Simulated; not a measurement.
# Single-point calculation, with input and output: SnO2

SnO2 (12 atoms in the cell), computed with DFT PBEsol, scalar-relativistic, plane waves, PAW, PAW set soft_1, no spin polarisation.

The structure derives from a Materials Project entry. Figures and captions count atoms from 1; the log counts them from 0 in places.

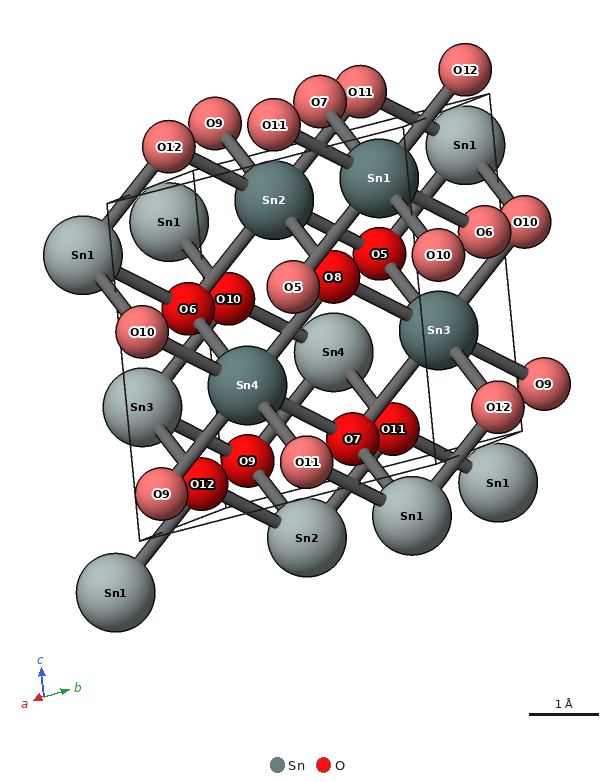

Fig. 1: The structure (ball-and-stick view of the cell of the calculation, seen at an oblique angle; neighbours outside the cell are drawn fainter; atoms are numbered from 1 in the order of the input). An atom can appear more than once, as a periodic image. Near neighbours in the periodic cell (some may lie outside the picture): Sn has 6 O at 2.01 Å; O has 3 Sn at 2.01 Å.

Input file
```yaml
crystal:
  lattice:
    - [3.0767616055, 1.7763691412, 4.2305645835]
    - [-3.0767616055, 1.7763691412, 4.2305645835]
    - [0.0, -3.5527382823, 4.2305645836]
  atoms:
    - { symbol: Sn, position: [0.8646807174, 0.8646807174, 0.8646807174] }
    - { symbol: Sn, position: [0.3648245829, 0.3648245829, 0.8648190111] }
    - { symbol: Sn, position: [0.3648245829, 0.8648190111, 0.3648245829] }
    - { symbol: Sn, position: [0.8648190111, 0.3648245829, 0.3648245829] }
    - { symbol: O, position: [0.1235003534, 0.6233501671, 0.6233501671] }
    - { symbol: O, position: [0.6233501671, 0.1235003534, 0.6233501671] }
    - { symbol: O, position: [0.6233501671, 0.6233501671, 0.1235003534] }
    - { symbol: O, position: [0.6062113146, 0.6062113146, 0.6062113146] }
    - { symbol: O, position: [0.1234715296, 0.1234715296, 0.1234715296] }
    - { symbol: O, position: [0.1060883083, 0.1060883083, 0.6062369573] }
    - { symbol: O, position: [0.1060883083, 0.6062369573, 0.1060883083] }
    - { symbol: O, position: [0.6062369573, 0.1060883083, 0.1060883083] }
basis:
  ecutwfc: 520.0
kpoints:
  mp_grid: { grid: [6, 6, 6] }
hamiltonian:
  xc: pbesol
  pseudopotentials: { kind: paw, paw: { folder: soft_1 } }
scf:
  occupations: { method: gaussian, width: 0.05 }
output:
  forces: true
  stress: true
  eigenvalues: true
  write_density: true
  write_potential: true
  elf: true
  volumetric_format: npy
```

Command:
```bash
dft run input.yaml --threads 2 --pin off --max-ram 4096MiB --backend cpu --events-out ev --progress --plain --runs-dir out
```

The program's output
```
Warning: [file] the record states the generating functional pbe (its physics header spells it `PBE`), which answers neither for hamiltonian.xc's functional nor for the pbesol family's — results may be inconsistent (PPs are generated against a specific XC)
Warning: [file] the record states the generating functional pbe (its physics header spells it `PBE`), which answers neither for hamiltonian.xc's functional nor for the pbesol family's — results may be inconsistent (PPs are generated against a specific XC)
Engine: dft, aarch64-unknown-linux-gnu
Pseudopotentials: kind: paw
Pseudopotential: Sn, paw, valence charge 14, recommended cutoff 420 eV (normal), [file]
Pseudopotential: O, paw, valence charge 6, recommended cutoff 420 eV (normal), [file]
Functional definition: PBEsol
  exchange = pbesol_x
  correlation = pbesol_c
Crystal: 12 atoms, lattice volume = 138.732 Å³
Basis set: ecut = 520 eV, 3723 PW (Γ), exchange–correlation on 90×90×90 points (8 copies of the dense FFT grid, shifted against one another)
Bands: 64, of which v1, the nominal top of the filled ones, is band 52 counted from 1 (51 counted from 0)
Symmetry: 6 space group operations
Space group: R3m (ITA 160), of the structure as read, at distance tolerance 5.2e-5 Å
k-points: 32 of 216 (time reversal used)
Non-local potential: Sn, projectors of the file, l = 0: 2, l = 1: 2, l = 2: 2, l = 3: 1
Non-local potential: O, projectors of the file, l = 0: 2, l = 1: 2, l = 2: 1
PAW form: soft (Blöchl's): semilocal exchange-correlation on the pseudo side does not see the compensation charge
PAW frozen core: Sn, regenerated for the run's functional, and the local potential with it (the file was generated under x = pbe(κ = 0.804, μ = 0.2195149727645171), c = pbe(β = 0.06672455060314922))
PAW frozen core: O, regenerated for the run's functional, and the local potential with it (the file was generated under x = pbe(κ = 0.804, μ = 0.2195149727645171), c = pbe(β = 0.06672455060314922))
PAW one-centre angular grid: Sn, 590 points (default); XC on 64 Gauss nodes
PAW one-centre angular grid: O, 110 points (default); XC on 64 Gauss nodes
Initial density: superposition of atomic densities (chi_scale 0.1, normalization cell, long waves kept (reshape's long-wave potential 0.04 eV rms))
Initial wavefunctions: pseudopotential atomic-orbital guess
Functional: x = pbesol(κ = 0.804, μ = 0.12345679012345678), c = pbesol(β = 0.046)
SCF iter   1: F=—  HF=-28284.739208 eV  |F-HF|=—  |Δ(HF+E_count)|=         —  Δρ=7.46e-2  dr2=6.63e0  ethr=3.10e-3  ⟨swp⟩=6.0  Hψ=8250  notcnv=0  defer=4
preconditioner: auto → Resta (q_TF=auto, 2.600 Å⁻¹)  ε∞=3.5  [insulator: Δε(μ)=3.171 eV  Ē_g=20.529 eV  σ=0.050 eV  W_gap=1.00  n_scr=50 (ndim 8)  ℏωp=32.2 eV  f_vac=0.014  D(μ)=0.00/eV (n_scr^D=0)  ε∞_Penn≈3.5]
SCF iter   2: F=—  HF=-28283.274737 eV  |F-HF|=—  |Δ(HF+E_count)|=    1.46e0  Δρ=3.57e-2  dr2=1.32e0  ethr=3.10e-3  ⟨swp⟩=3.5  Hψ=4310  notcnv=0  defer=159
SCF iter   3: F=—  HF=-28283.004766 eV  |F-HF|=—  |Δ(HF+E_count)|=   2.70e-1  Δρ=1.03e-2  dr2=1.67e-1  ethr=1.27e-3  ⟨swp⟩=3.6  Hψ=3786  notcnv=0  defer=159
SCF iter   4: F=—  HF=-28282.982489 eV  |F-HF|=—  |Δ(HF+E_count)|=   2.23e-2  Δρ=2.33e-3  dr2=6.41e-3  ethr=1.61e-4  ⟨swp⟩=2.1  Hψ=2882  notcnv=0  defer=159
SCF iter   5: F=—  HF=-28282.987777 eV  |F-HF|=—  |Δ(HF+E_count)|=   5.29e-3  Δρ=8.27e-4  dr2=7.65e-4  ethr=6.16e-6  ⟨swp⟩=2.9  Hψ=3844  notcnv=0  defer=159
SCF iter   6: F=—  HF=-28282.989046 eV  |F-HF|=—  |Δ(HF+E_count)|=   1.27e-3  Δρ=1.36e-4  dr2=2.25e-5  ethr=7.36e-7  ⟨swp⟩=2.0  Hψ=2864  notcnv=0  defer=159
SCF iter   7: F=—  HF=-28282.989012 eV  |F-HF|=—  |Δ(HF+E_count)|=   3.46e-5  Δρ=2.75e-5  dr2=8.37e-7  ethr=2.17e-8  ⟨swp⟩=2.0  Hψ=3153  notcnv=0  defer=159
SCF iter   8: F=—  HF=-28282.989013 eV  |F-HF|=—  |Δ(HF+E_count)|=   1.77e-6  Δρ=2.50e-5  dr2=6.65e-7  ethr=9.62e-11  ⟨swp⟩=20.2  Hψ=18907  notcnv=0
SCF iter   9: F=-28282.989013 eV  HF=-28282.989013 eV  |F-HF|=3.00e-9  |Δ(HF+E_count)|=   1.29e-7  Δρ=3.68e-6  dr2=1.08e-8  ethr=9.62e-11  ⟨swp⟩=9.6  Hψ=15374  notcnv=0
SCF 1 converged in 9 iterations: F = -28282.989013 eV  dr2 = 1.08e-8
  greatest PAW one-centre occupation: 0.998 electrons in one spin orbital (limit 2), on the Sn atom at site 2 (counted from 0), in its partial waves of l = 2
```

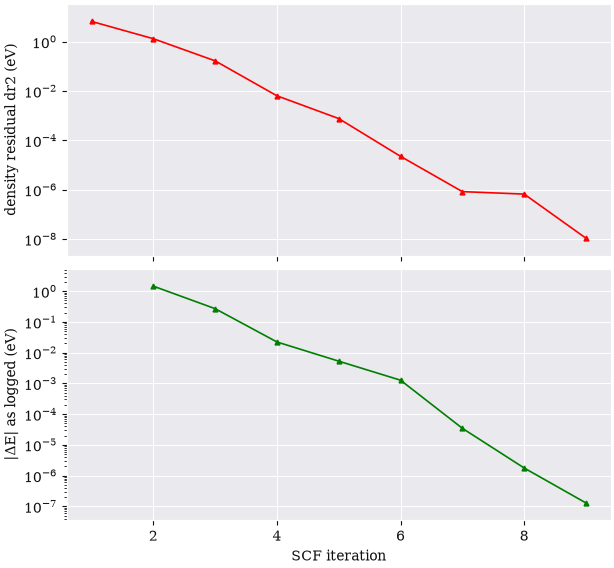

Fig. 2: Convergence of the self-consistent field: density residual dr2 and size of the energy change against the SCF iteration. The residual falls at every step.

```
SCF converged after 9 iterations
Free energy (F): -28282.989013 eV
Harris-Foulkes:  -28282.989013 eV  (|F-HF|=3.00e-9)
Internal energy: -28282.989013 eV  (E = F + TS)
E sigma→0 (E₀):  -28282.989013 eV
Fermi energy:    10.852022 eV
--- Per-component energies (eV) ---
  E_band       = -207.045515
  E_kinetic    = 2060.971423
  E_local      = -7028.285936  (includes V_loc(G=0)·N_el)
  E_nonlocal   = 1018.711441
  E_hartree    = 3233.921646
  E_xc         = -1070.303403
  E_vxc        = -1056.722359  (∫ρ·V_xc dr)
  E_paw        = -18462.060344  (= ΣΔE_a)
  E_vpaw       = -1669.565951  (= ΣTr[D̂ρ^β])
  E_aug_tail   = 0.002132  (compensation charges beyond the density's cutoff)
  E_ewald      = -8037.367635
  E_core_change = 1.421661  (= ΣΔE_core)
  E_smearing   = -0.000000  (= −TS)
  E_closure    = 0.000000  (closes the sum)
  Σ components = -28282.989013   (vs F -28282.989013, Δ=0.00e0)
--- Forces (eV/Å), atoms counted from 1 ---
  atom   1  Sn     0.00000000    -0.00000000    -0.00211699
  atom   2  Sn     0.00000000     0.00051463     0.00069952
  atom   3  Sn     0.00044568    -0.00025732     0.00069952
  atom   4  Sn    -0.00044568    -0.00025732     0.00069952
  atom   5  O      0.00050890     0.00029381    -1.71073429
  atom   6  O     -0.00050890     0.00029381    -1.71073429
  atom   7  O     -0.00000000    -0.00058762    -1.71073429
  atom   8  O     -0.00000000     0.00000000     1.70912402
  atom   9  O      0.00000000    -0.00000000    -1.71349150
  atom  10  O      0.00000000    -0.00065611     1.71220983
  atom  11  O     -0.00056821     0.00032806     1.71220983
  atom  12  O      0.00056821     0.00032806     1.71220983
  max |Σ_I F_I| component: 4.07e-5 eV/Å
--- Stress (GPa, compression-positive) ---
       34.445450       0.000000       0.000000
        0.000000      34.445450      -0.000000
        0.000000      -0.000000      17.752812
  P = ⅓ Tr σ = 28.8812 GPa (288.812 kbar)
--- Band table (eV; the first three rows and the last of 32) ---
  k-point 0: bands = ["-11.6319", "-11.6319", "-11.6319", "-11.0319", "-10.2939", "-10.2939", "-10.1655", "-10.1655", "-10.1655", "-10.0772", "-10.0772", "-10.0772", "-9.8900", "-9.8900", "-9.8141", "-9.8141", "-9.8141", "-9.7349", "-9.7349", "-9.7349", "-9.1838", "-8.1456", "-8.1456", "-8.1456", "-7.0839", "-5.1790", "-5.1790", "-5.1790", "2.2083", "2.2083", "2.2083", "4.0085", "4.0086", "4.0086", "5.1553", "5.5849", "5.5849", "5.5849", "7.8328", "7.8328", "8.1258", "8.1258", "8.1258", "8.3896", "8.3896", "9.0316", "9.0316", "9.0316", "9.2808", "9.4576", "9.4576", "9.4576", "12.2455", "15.5786", "15.6306", "15.6306", "15.6307", "16.9820", "16.9820", "16.9820", "21.3212", "21.3212", "21.3213", "21.5113"]
  k-point 1: bands = ["-11.5752", "-11.5752", "-11.5664", "-10.9561", "-10.4000", "-10.2685", "-10.2140", "-10.2140", "-10.1601", "-10.1432", "-10.1432", "-10.0778", "-9.9237", "-9.8922", "-9.8629", "-9.8389", "-9.8389", "-9.7746", "-9.7746", "-9.7610", "-9.1531", "-8.2828", "-7.9434", "-7.9434", "-6.9059", "-5.2802", "-5.2801", "-5.2647", "2.2480", "2.2480", "2.4739", "4.1550", "4.1551", "4.2050", "5.1507", "5.5085", "5.5085", "5.7080", "7.2750", "7.6045", "8.0075", "8.0337", "8.0337", "8.1972", "8.4909", "8.8957", "8.8957", "9.0013", "9.2790", "9.3730", "9.3730", "9.4424", "12.7822", "15.7034", "15.8794", "15.8796", "15.9068", "16.8870", "17.3666", "17.3666", "20.7951", "21.1086", "21.1086", "21.3252"]
  k-point 2: bands = ["-11.4250", "-11.4250", "-11.3779", "-10.8431", "-10.5762", "-10.5200", "-10.5200", "-10.2024", "-10.1762", "-10.0923", "-10.0923", "-10.0873", "-9.9858", "-9.9779", "-9.9108", "-9.9108", "-9.8936", "-9.8230", "-9.7892", "-9.7892", "-9.0545", "-8.5853", "-7.5597", "-7.5597", "-6.4756", "-5.5365", "-5.5135", "-5.5135", "2.3477", "2.3477", "3.2165", "4.3470", "4.3470", "4.7148", "4.9838", "5.5659", "5.5659", "6.0546", "6.1988", "7.1185", "7.5562", "7.5562", "7.7489", "7.7946", "8.6478", "8.8146", "8.8146", "8.9168", "9.2069", "9.2069", "9.2951", "9.3997", "13.8857", "15.6758", "16.4299", "16.4300", "16.6066", "16.7509", "18.2888", "18.2888", "19.8146", "20.5284", "20.5805", "20.5805"]
  k-point 31: bands = ["-11.6440", "-11.6440", "-11.6440", "-10.9913", "-10.2924", "-10.2924", "-10.1660", "-10.1660", "-10.1660", "-10.0820", "-10.0820", "-10.0819", "-9.8890", "-9.8890", "-9.8181", "-9.8181", "-9.8181", "-9.7350", "-9.7350", "-9.7350", "-8.9184", "-8.0681", "-8.0681", "-8.0681", "-7.5092", "-5.3645", "-5.3645", "-5.3645", "2.7141", "2.7142", "2.7142", "4.5417", "4.5417", "4.5417", "5.8285", "5.8285", "5.8285", "6.1557", "7.2199", "7.3747", "7.3747", "7.3747", "7.6564", "7.6564", "8.3735", "8.3735", "8.3735", "8.5222", "8.5222", "8.6708", "8.6708", "8.6708", "14.1045", "15.9983", "16.3076", "16.3076", "16.3076", "18.0993", "18.0993", "18.0993", "20.3352", "20.3353", "20.3353", "21.9902"]
```

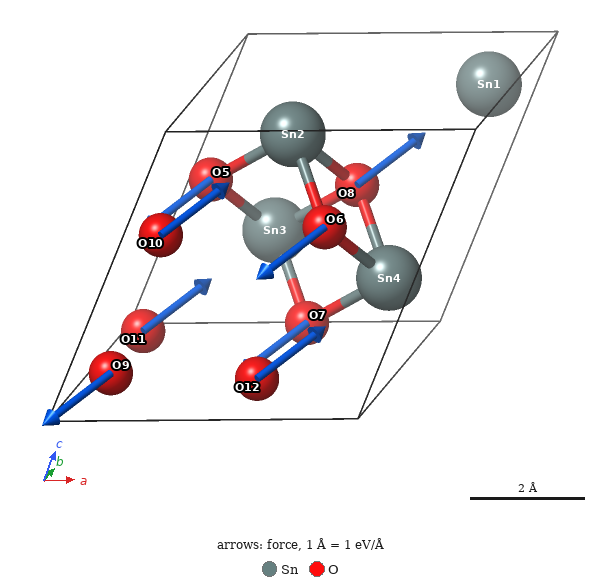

Fig. 3: Forces on the atoms as blue arrows (ball-and-stick view of the cell of the calculation, seen at an oblique angle; atoms are numbered from 1 in the order of the input); the smallest are left out. The largest act on all 8 O atoms (1.71 eV/Å). The geometry is not a stationary point of this energy.

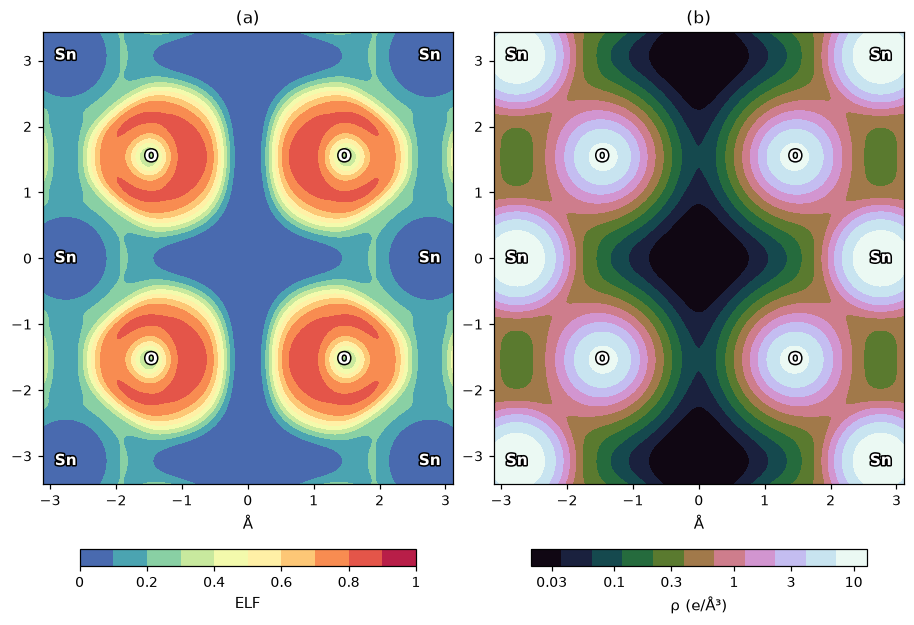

Fig. 4: (a) electron localisation function; (b) valence charge density (pseudo) on the (110) plane of the calculation cell. Atoms in the plane: Sn and O. Sn–O (2.01 Å): the density is about 0.72 e/Å³ at the midpoint; the ELF is about 0.30 at the midpoint. Away from the nuclei the density in this plane falls to 0.01 e/Å³ at its lowest. The plotted fields are those of the smooth pseudo-waves, so they aren't physical inside the PAW spheres.

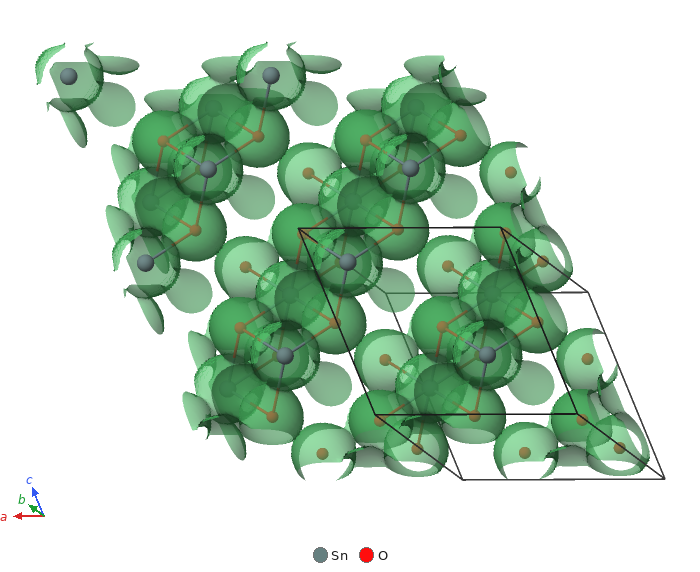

Fig. 5: Isosurface of the valence pseudo-density at 0.6 e/Å³ (green), seen at an oblique angle. Sticks mark near contacts. The outline is the calculation cell. At this value the density is joined into sheets; it holds about 80 % of the electrons treated as valence (semicore included). On the grid the lowest density along these lines, outside the cores, is 0.72 e/Å³ (Sn–O, 2.01 Å).

Results in brief

```csv
quantity,value
outcome,converged
space group (tolerance 0.01 Å),R-3m (166)
electrons treated,104
free energy,−28282.9890 eV
Fermi energy,10.852 eV
gap on the k-point mesh,2.79 eV
pressure,28.88 GPa
largest force (length of the vector),1.713 eV/Å
hardware,"2 threads of Arm Neoverse N1, 98 GiB of memory available, shared host"
wall time,56 s (CPU time 1.8 min)
peak memory,0.59 GiB
```

Remarks

Warnings of the run: the PAW datasets were made with another functional. The cell is under a pressure of 29 GPa at this level, so it is not at its volume of zero pressure.
